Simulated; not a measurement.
# From CoSi to AlCo

System: CoSi (P4/mmm, 2 atoms in the cell).
Method of run 1: DFT PBEsol, scalar-relativistic, plane waves, PAW, spin-polarised.
System of run 2: AlCo (P4/mmm, 2 atoms in the cell).

On run 1: The structure was made by swapping elements on the sites of another compound; it need not be a known phase. On run 2: The structure was made by swapping elements on the sites of another compound; it need not be a known phase. It belongs to a series of runs on one base structure; here: Ni -> Co on all its sites, cell and atoms relaxed. Text and figures count atoms from 1; the logs count them from 0 in places.

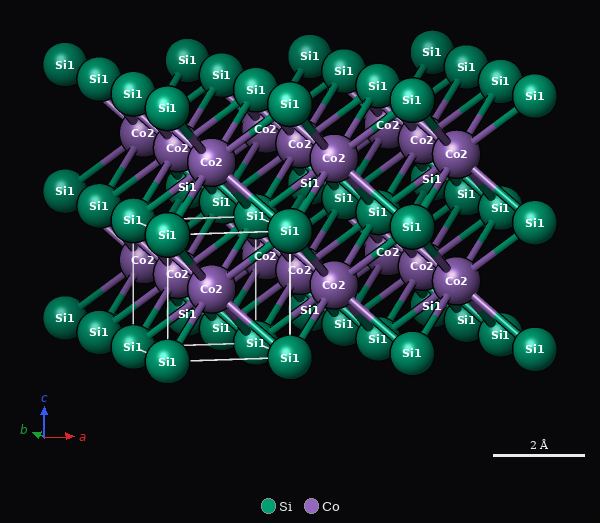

Fig. 1: The starting structure (ball-and-stick view of the cell of the calculation, repeated 3 × 3 × 2, seen slightly off an axis; atoms are numbered from 1 in the order of the input).

## Input file, run 1
```yaml
crystal:
  lattice:
    - [1.9773552725, -1.9773764835, 0.0]
    - [1.9773552725, 1.9773764835, 0.0]
    - [0.0, 0.0, 2.8069866265]
  atoms:
    - { symbol: Si, position: [0.0, 0.0, 0.0] }
    - { symbol: Co, position: [0.5, 0.5, 0.5], spin: 0.81 }
basis:
  ecutwfc: 420
kpoints:
  mp_grid: { grid: [8, 8, 8] }
hamiltonian:
  xc: pbesol
scf:
  occupations: { method: gaussian, width: 0.1 }
output:
  forces: true
  stress: true
  eigenvalues: true
  populations: true
magnetization:
  spin_polarized: true
relax:
  adjacent_minimum: "off"
  f_tol: 0.05
  max_steps: 60
  cell: { stress_tol: 0.5 }
```

Hardware: 1 thread of an Arm (aarch64) CPU, shared host.

## Output, shortened to warnings, some set-up lines, iterations and results (run 1)
```
Warning: 8 symmetry operations that the atoms keep within the bar at which the run's group was sought (crystal.symmetry.tolerance 1.0e-5, or twice it) were not taken beside the 8 unitary ones that the detection took (of a slab, those that keep its plane). If the more symmetric cell is meant, write the vectors of crystal.lattice to more decimals, or, with the positions in fractional coordinates, …
Basis set: ecut = 420 eV, 437 PW (Γ), exchange–correlation on 40×40×40 points (8 copies of the dense FFT grid, shifted against one another)
Symmetry: 8 space group operations
k-points: 105 of 512
Initial density: superposition of atomic densities (chi_scale 0.1, normalization cell)
[...]
SCF iter   1: F=—  HF=-5714.495986 eV  |F-HF|=—  |Δ(HF+E_count)|=         —  Δρ=7.85e-2 (↑3.99e-2 ↓7.85e-2)  dr2=1.65e0  dr2_m=1.15e-1  M=0.863 μB ∫|m|=0.902 μB  β_m=0.30  …
SCF iter   2: F=—  HF=-5713.851240 eV  |F-HF|=—  |Δ(HF+E_count)|=   6.45e-1  Δρ=2.19e-2 (↑2.19e-2 ↓2.09e-2)  dr2=1.95e-1  dr2_m=4.76e-2  M=0.829 μB ∫|m|=0.882 μB  β_m=0.31  …
SCF iter   3: F=—  HF=-5714.490247 eV  |F-HF|=—  |Δ(HF+E_count)|=         —  Δρ=1.68e-2 (↑1.68e-2 ↓1.41e-2)  dr2=9.83e-2  dr2_m=2.74e-2  M=0.839 μB ∫|m|=0.888 μB  β_m=0.31  …
SCF iter   4: F=—  HF=-5714.900563 eV  |F-HF|=—  |Δ(HF+E_count)|=   4.10e-1  Δρ=9.21e-3 (↑9.21e-3 ↓8.42e-3)  dr2=4.81e-2  dr2_m=6.70e-3  M=0.823 μB ∫|m|=0.861 μB  β_m=0.56  …
SCF iter   5: F=—  HF=-5715.418607 eV  |F-HF|=—  |Δ(HF+E_count)|=   5.18e-1  Δρ=1.47e-2 (↑5.99e-3 ↓1.47e-2)  dr2=1.99e-2  dr2_m=2.07e-2  M=0.716 μB ∫|m|=0.753 μB  β_m=0.64  …
[... 118 lines ...]
SCF iter   5: F=—  HF=-5715.541670 eV  |F-HF|=—  |Δ(HF+E_count)|=   8.20e-6  Δρ=2.86e-6 (↑1.53e-6 ↓2.86e-6)  dr2=2.57e-9  dr2_m=1.67e-10  M=0.406 μB ∫|m|=0.445 μB  β_m=0.67  …
SCF iter   6: F=—  HF=-5715.541670 eV  |F-HF|=—  |Δ(HF+E_count)|=   3.77e-9  Δρ=1.84e-6 (↑5.67e-7 ↓1.84e-6)  dr2=8.56e-10  dr2_m=9.81e-11  M=0.406 μB ∫|m|=0.445 μB  β_m=0.84  …
SCF iter   7: F=-5715.541670 eV  HF=-5715.541670 eV  |F-HF|=1.34e-9  |Δ(HF+E_count)|=   2.86e-9  Δρ=2.16e-6 (↑9.92e-7 ↓2.16e-6)  dr2=1.55e-9  dr2_m=7.10e-11  M=0.406 μB …
SCF 11 converged in 7 iterations: F = -5715.541670 eV  dr2 = 1.55e-9
relax step  11: F+E_penalty+E_count = -5715.54167035 eV  Δ(F+E_penalty+E_count) = +6.424e-5 eV  max|allowed force component| = 1.026e-28 eV/Å  Δτ_max = 0.0000 Å  P = -0.034 …
basis re-selected at this cell: Δ(F+E_penalty+E_count) = +6.424e-5 eV, ΔP = +0.027 GPa vs the last step (what re-selecting the basis moved, of the pressure what is left beyond the Pulay correction that the steps carried, after the strain that the cell walked since its last selection, with what the …
SCF converged after 7 iterations
Magnetization: 0.4063 μB (10.7032 up, 10.2968 down)
Absolute magnetization: 0.4452 μB (∫|ρ↑−ρ↓|, with the PAW one-centre terms)
Spin contamination: 0.0046 ħ² per cell (⟨S²⟩ above its minimum at these occupations)
Per-site moments (μB) at R_I (Å): [(-0.0006776965484055606, 0.9847843833224309), (0.42032264290875243, 0.9847843833224309)]
Free energy (F): -5715.541670 eV
Harris-Foulkes:  -5715.541670 eV  (|F-HF|=1.34e-9)
Internal energy: -5715.538887 eV  (E = F + TS)
E sigma→0 (E₀):  -5715.540278 eV
Entropy (-TS):   -0.002784 eV (-1.392 meV/atom)
Fermi energy:    17.998786 eV
--- Per-component energies (eV) ---
  E_band       = -217.823148
  E_kinetic    = 505.285804
  E_local      = -3460.104454  (includes V_loc(G=0)·N_el)
  E_nonlocal   = 483.375414
  E_hartree    = 1502.976027
  E_xc         = -216.363769
  E_vxc        = -256.630230  (∫ρ·V_xc dr)
  E_paw        = -1984.747755  (= ΣΔE_a)
  E_vpaw       = -495.698743  (= ΣTr[D̂ρ^β])
  E_aug_tail   = 0.000041  (compensation charges beyond the density's cutoff)
  E_ewald      = -2546.180174
  E_core_change = 0.219980  (= ΣΔE_core)
  E_smearing   = -0.002784  (= −TS)
  E_closure    = -0.000000  (closes the sum)
  Σ components = -5715.541670   (vs F -5715.541670, Δ=0.00e0)
--- Forces (eV/Å), atoms counted from 1 ---
  atom   1  Si     0.00000000    -0.00000000     0.00000000
  atom   2  Co    -0.00000000     0.00000000     0.00000000
  max |Σ_I F_I| component: 1.99e-28 eV/Å
--- Stress (GPa, compression-positive) ---
       -0.266307      -0.000000      -0.000000
       -0.000000      -0.265585       0.000000
       -0.000000       0.000000       0.430077
  P = ⅓ Tr σ = -0.0339 GPa (-0.339 kbar)
--- Relaxed structure (10 steps of the walk, 10 accepted, 1 SCFs on fresh bases) ---
[...]
```

The input of run 2 differs as follows (lines with − go, lines with + come):
```diff
-    - [1.9773552725, -1.9773764835, 0.0]
-    - [1.9773552725, 1.9773764835, 0.0]
-    - [0.0, 0.0, 2.8069866265]
+    - [2.0322837675, -2.0323055677, 0.0]
+    - [2.0322837675, 2.0323055677, 0.0]
+    - [0.0, 0.0, 2.8849612591]
-    - { symbol: Si, position: [0.0, 0.0, 0.0] }
-    - { symbol: Co, position: [0.5, 0.5, 0.5], spin: 0.81 }
+    - { symbol: Al, position: [0.0, 0.0, 0.0], spin: -0.01 }
+    - { symbol: Co, position: [0.5, 0.5, 0.5], spin: 0.17 }
```

How does run 2 compare with run 1?

The total energies belong to different systems, so their difference says nothing on which is more stable or more accurate. The net moment of the cell goes from 0.41 to 0.00 μB. The pressure goes from −0.03 to 0.36 GPa. The volume per atom goes from 10.41 to 11.23 Å³. The SCF takes 40 iterations over all geometry steps against 106.

## Output, shortened to warnings, some set-up lines, iterations and results (run 2)
```
Warning: 8 symmetry operations that the atoms keep within the bar at which the run's group was sought (crystal.symmetry.tolerance 1.0e-5, or twice it) were not taken beside the 8 unitary ones that the detection took (of a slab, those that keep its plane). If the more symmetric cell is meant, write the vectors of crystal.lattice to more decimals, or, with the positions in fractional coordinates, …
WARN: the starting moments were not kept: the SCF closed with an absolute magnetisation of 7.7e-6 μB, where they sum to 0.18 μB in size (2 sites). That is at most 0.1 of that sum. Measured as dr2_m measures the in/out step, that magnetisation stands 1.1e-10 eV from none, at or under the dr2_threshold of 1.0e-7 eV: it is no larger than a step whose dr2_m would equal this threshold. The system may …
Basis set: ecut = 420 eV, 461 PW (Γ), exchange–correlation on 40×40×40 points (8 copies of the dense FFT grid, shifted against one another)
Symmetry: 8 space group operations
k-points: 105 of 512
Initial density: superposition of atomic densities (chi_scale 0.1, normalization cell)
[...]
SCF iter   1: F=—  HF=-5616.114075 eV  |F-HF|=—  |Δ(HF+E_count)|=         —  Δρ=4.94e-2 (↑4.94e-2 ↓4.79e-2)  dr2=1.08e0  dr2_m=2.48e-3  M=0.091 μB ∫|m|=0.156 μB  β_m=0.30  …
SCF iter   2: F=—  HF=-5616.681168 eV  |F-HF|=—  |Δ(HF+E_count)|=   5.67e-1  Δρ=2.02e-2 (↑1.69e-2 ↓2.02e-2)  dr2=2.51e-1  dr2_m=1.29e-3  M=0.093 μB ∫|m|=0.150 μB  β_m=0.32  …
SCF iter   3: F=—  HF=-5617.619774 eV  |F-HF|=—  |Δ(HF+E_count)|=         —  Δρ=1.57e-2 (↑1.39e-2 ↓1.57e-2)  dr2=9.64e-2  dr2_m=2.02e-2  M=0.032 μB ∫|m|=0.059 μB  β_m=0.32  …
SCF iter   4: F=—  HF=-5618.117131 eV  |F-HF|=—  |Δ(HF+E_count)|=   4.97e-1  Δρ=1.22e-2 (↑7.59e-3 ↓1.22e-2)  dr2=5.54e-2  dr2_m=1.01e-2  M=0.032 μB ∫|m|=0.055 μB  β_m=0.66  …
SCF iter   5: F=—  HF=-5618.742305 eV  |F-HF|=—  |Δ(HF+E_count)|=   6.25e-1  Δρ=1.40e-2 (↑1.40e-2 ↓1.03e-2)  dr2=7.82e-2  dr2_m=8.15e-4  M=0.021 μB ∫|m|=0.036 μB  β_m=0.49  …
[... 38 lines ...]
SCF iter   6: F=—  HF=-5618.769718 eV  |F-HF|=—  |Δ(HF+E_count)|=   9.16e-8  Δρ=3.03e-6 (↑3.03e-6 ↓2.96e-6)  dr2=6.65e-9  dr2_m=2.50e-13  M=0.000 μB ∫|m|=0.000 μB  β_m=0.85  …
SCF iter   7: F=—  HF=-5618.769718 eV  |F-HF|=—  |Δ(HF+E_count)|=   1.41e-8  Δρ=2.08e-7 (↑2.08e-7 ↓2.00e-7)  dr2=3.66e-11  dr2_m=8.09e-15  M=0.000 μB ∫|m|=0.000 μB  β_m=0.93  …
SCF iter   8: F=-5618.769718 eV  HF=-5618.769718 eV  |F-HF|=8.19e-12  |Δ(HF+E_count)|=  1.50e-10  Δρ=1.22e-7 (↑1.22e-7 ↓1.20e-7)  dr2=6.40e-12  dr2_m=2.13e-16  M=0.000 μB …
SCF 4 converged in 8 iterations: F = -5618.769718 eV  dr2 = 6.40e-12
relax step   4: F+E_penalty+E_count = -5618.76971769 eV  Δ(F+E_penalty+E_count) = +6.997e-4 eV  max|allowed force component| = 2.524e-29 eV/Å  Δτ_max = 0.0000 Å  P = +0.363 …
basis re-selected at this cell: Δ(F+E_penalty+E_count) = +6.997e-4 eV, ΔP = -0.051 GPa vs the last step (what re-selecting the basis moved, of the pressure what is left beyond the Pulay correction that the steps carried, after the strain that the cell walked since its last selection, with what the …
SCF converged after 8 iterations
Magnetization: 0.0000 μB (10.0000 up, 10.0000 down)
Absolute magnetization: 0.0000 μB (∫|ρ↑−ρ↓|, with the PAW one-centre terms)
Spin contamination: 0.0000 ħ² per cell (⟨S²⟩ above its minimum at these occupations)
Per-site moments (μB) at R_I (Å): [(-1.9438605910311277e-9, 1.0078057398897795), (2.543712726150674e-8, 1.0078057398897795)]
Free energy (F): -5618.769718 eV
Harris-Foulkes:  -5618.769718 eV  (|F-HF|=8.19e-12)
Internal energy: -5618.765199 eV  (E = F + TS)
E sigma→0 (E₀):  -5618.767459 eV
Entropy (-TS):   -0.004518 eV (-2.259 meV/atom)
Fermi energy:    14.875307 eV
--- Per-component energies (eV) ---
  E_band       = -275.900735
  E_kinetic    = 485.001079
  E_local      = -3635.373633  (includes V_loc(G=0)·N_el)
  E_nonlocal   = 468.472426
  E_hartree    = 1569.585498
  E_xc         = -199.727552
  E_vxc        = -237.026956  (∫ρ·V_xc dr)
  E_paw        = -1940.327635  (= ΣΔE_a)
  E_vpaw       = -496.144916  (= ΣTr[D̂ρ^β])
  E_aug_tail   = 0.000084  (compensation charges beyond the density's cutoff)
  E_ewald      = -2366.603024
  E_core_change = 0.207558  (= ΣΔE_core)
  E_smearing   = -0.004518  (= −TS)
  E_closure    = 0.000000  (closes the sum)
  Σ components = -5618.769718   (vs F -5618.769718, Δ=0.00e0)
--- Forces (eV/Å), atoms counted from 1 ---
  atom   1  Al     0.00000000     0.00000000     0.00000000
  atom   2  Co     0.00000000     0.00000000     0.00000000
  max |Σ_I F_I| component: 5.05e-29 eV/Å
--- Stress (GPa, compression-positive) ---
        0.341355       0.000000      -0.000000
        0.000000       0.341529       0.000000
       -0.000000       0.000000       0.405315
  P = ⅓ Tr σ = 0.3627 GPa (3.627 kbar)
--- Relaxed structure (3 steps of the walk, 3 accepted, 1 SCFs on fresh bases) ---
  F+E_penalty+E_count = -5618.76971769 eV   max|allowed force component| = 2.524e-29 eV/Å   (the final SCF, on the basis selected at the relaxed cell)
  cell:  # Å, volume = 22.4526 Å³
    - [1.9950802470539197, -1.9950791190486918, 4.588375349016711e-18]
[...]
```

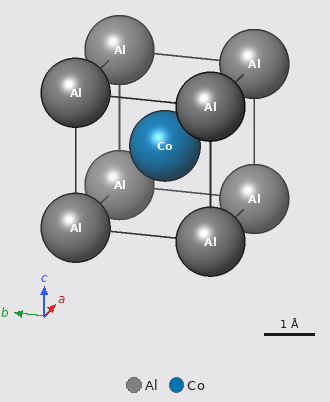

Fig. 2: The input structure of run 2 (spheres-only view of the cell of the calculation, seen at an oblique angle).

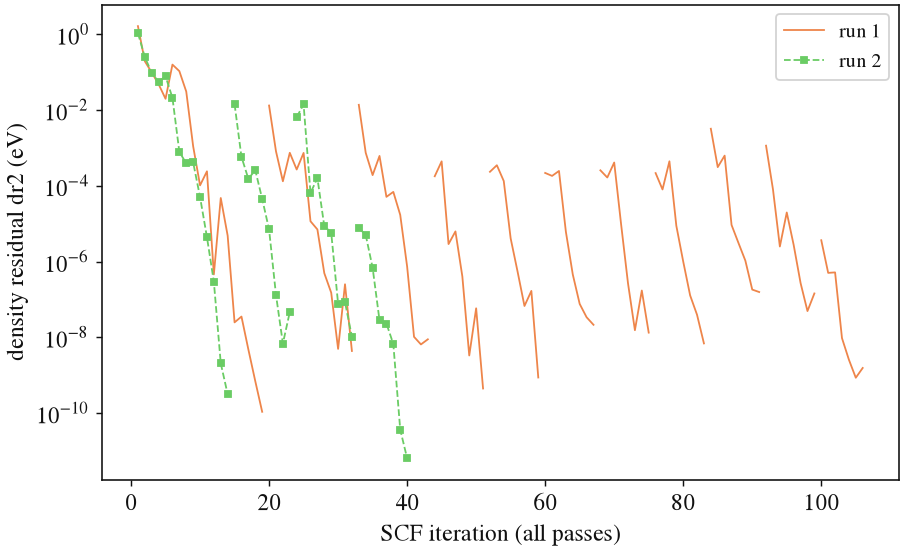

Fig. 3: Convergence of the two runs: density residual dr2 against the SCF iteration. A break in a curve parts two SCF passes. Run 1 takes 106 iterations in all, and run 2 takes 40.

## The two runs side by side

| quantity | run 1 | run 2 |
| --- | --- | --- |
| outcome | converged | converged |
| free energy per atom (eV) | −2857.7708 | −2809.3849 |
| energy per atom, smearing taken to zero (eV) | −2857.7701 | −2809.3837 |
| gap on the mesh (eV) | 0.00 | 0.00 |
| net moment of the cell (μB) | 0.41 | 0.00 |
| absolute moment of the cell (μB) | 0.45 | 0.00 |
| pressure (GPa) | −0.03 | 0.36 |
| volume per atom (Å³) | 10.41 | 11.23 |
| largest force (eV/Å) | 0.000 | 0.000 |
| SCF iterations | 106 | 40 |
| irreducible k-points | 105 | 105 |
| wall time (shared host) | 84 s | 34 s |

For run 1: Warnings: near-symmetries of the structure were not used. For run 2: Warnings: near-symmetries of the structure were not used; starting moments were lost or changed.
